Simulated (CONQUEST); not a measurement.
## CuCl₂: 7 runs along one coordinate

System: CuCl₂ (3 atoms in the cell).
Method: Kohn-Sham DFT of a periodic cell, PBEsol, PseudoDojo NC PBEsol, no spin polarisation (CONQUEST 1.3).

The 7 runs differ only in the geometry, by an even scaling of the cell at fixed fractional positions. The structure derives from a Materials Project entry.

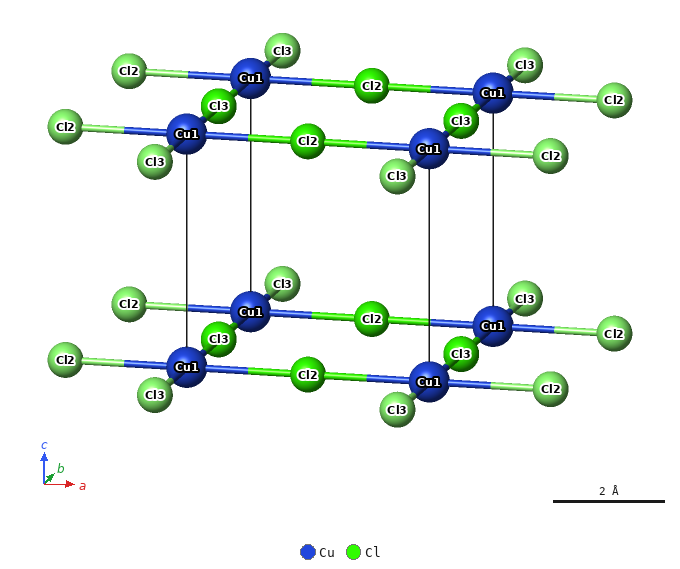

Figure 1. The structure of run 4 (ball-and-stick view of the cell of the calculation, set on other vectors, seen slightly off an axis; neighbours outside the cell are drawn fainter; atoms are numbered from 1 in the order of the input).

### Input of run 4
```
IO.Title CuCl2
IO.Coordinates coords.dat
IO.FractionalAtomicCoords T
IO.Iprint 2
IO.Iprint_init 1
General.NumberOfSpecies 2
General.PseudopotentialType hamann
AtomMove.TypeOfRun static
AtomMove.FullStress T
Grid.PointsAlongX 48
Grid.PointsAlongY 48
Grid.PointsAlongZ 48
DM.SolutionMethod diagon
Diag.MPMesh T
Diag.GammaCentred T
Diag.MPMeshX 6
Diag.MPMeshY 6
Diag.MPMeshZ 6
Diag.kT 0.00183747
minE.SCTolerance 1e-6
SC.MaxIters 100
IO.AtomChargeOutput T
%block ChemicalSpeciesLabel
1 63.550 Cu
2 35.450 Cl
%endblock
```

Command:
```bash
OMP_NUM_THREADS=1 Conquest
```

Lattice vectors (Å) and fractional positions of run 4:
```
   4.317712    0.000000    0.000000
   0.000000    4.520648    0.000000
   0.000000    0.000000    4.520648
Cu  0.000000  0.000000  0.000000
Cl  0.000000  0.500000  0.000000
Cl  0.000000  0.000000  0.500000
```

Run 5 has the same physical settings and fractional positions; its lattice vectors (Å) are:
```
   4.346307    0.000000    0.000000
   0.000000    4.550587    0.000000
   0.000000    0.000000    4.550587
```

### Results, with one run withheld

| run | volume per atom (Å³) | free energy per atom, from the lowest run given (meV) | pressure (GPa) |
| --- | --- | --- | --- |
| 1 | 27.648 | 7.40 | 2.03 |
| 2 | 28.236 | 1.96 | 0.94 |
| 3 | 28.824 | 0.00 | 0.15 |
| 4 | 29.413 | 0.76 | −0.58 |
| 5 | 30.001 | ? | ? |
| 6 | 30.589 | 10.05 | −1.85 |
| 7 | 31.177 | 17.69 | −2.33 |

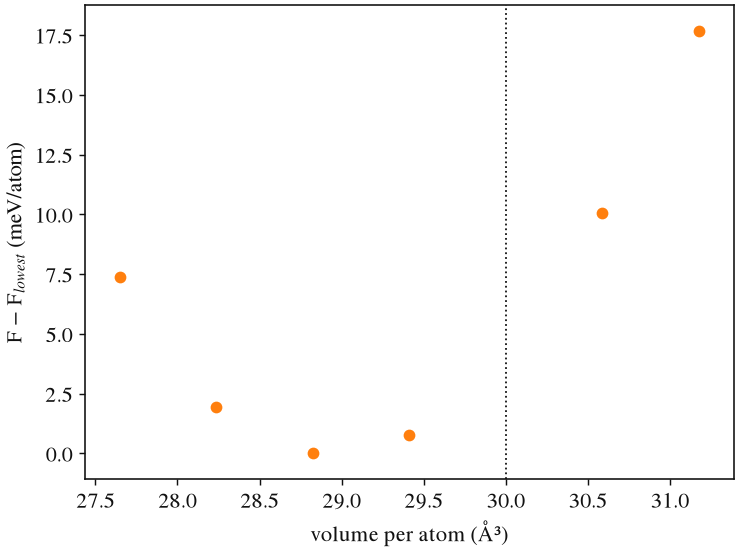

Figure 2. Free energy per atom of the runs given; the dotted line marks run 5.

Fit the runs given and predict run 5.

A cubic polynomial in V^(−2/3) (the Birch–Murnaghan form), fitted to the 6 runs given, misses them by at most 0.07 meV per atom. With x = V^(−2/3) − 0.10529 Å⁻², it reads F = 0.35735 − 1136.8 x + 6.8138e+05 x² + 5.0757e+06 x³ (meV per atom). At run 5 it gives 4.30 meV per atom, and the run itself gives 4.20. The slope of the fit gives a pressure −dF/dV of −1.27 GPa there, and the run prints −1.27 GPa. The fit has its minimum at 28.928 Å³ per atom, where V d²F/dV² gives 38.5 GPa. Cell shape and fractional positions are held, so this is the stiffness under even scaling; the relaxed bulk modulus wasn't computed and can be far lower in a crystal of layers, chains or molecules like this one.

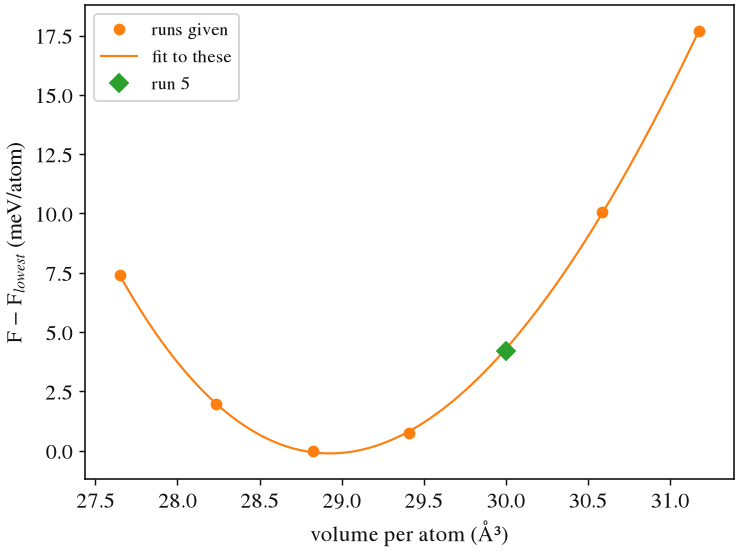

Figure 3. The fit and the withheld run.

### Some lines of the output (run 5)
```
[...]
          DFT Total Energy                 :      -222.158960922902452 Ha
          Free Energy (E-TS)               :      -222.163023281347790 Ha
          DFT Total Energy                 :      -222.161835454515881 Ha
          Free Energy (E-TS)               :      -222.163027294578313 Ha
          DFT Total Energy                 :      -222.161802749461913 Ha
          Free Energy (E-TS)               :      -222.163011994179612 Ha
          DFT Total Energy                 :      -222.161886396021032 Ha
          Free Energy (E-TS)               :      -222.163010681507359 Ha
          DFT Total Energy                 :      -222.161892254672608 Ha
          Free Energy (E-TS)               :      -222.163010965398769 Ha
          DFT Total Energy                 :      -222.161892272784257 Ha
      | Free Energy as E-TS      =      -222.163010965398769 Ha
      |* DFT total energy        =      -222.161892272784257 Ha
    force: Average pressure:     -1.27217322 GPa
```

Notes: The run has no spin polarisation, so a magnetic state may lie lower. With a small basis of atomic orbitals these values can differ much from converged plane-wave results.

Run times: 7 timed runs behind this (PBEsol equation of state) needed 22 to 26 s of wall time each (median 24 s), on one thread of Intel Xeon 6975P-C (Granite Rapids). The hosts were shared with other jobs, which can slow a run.
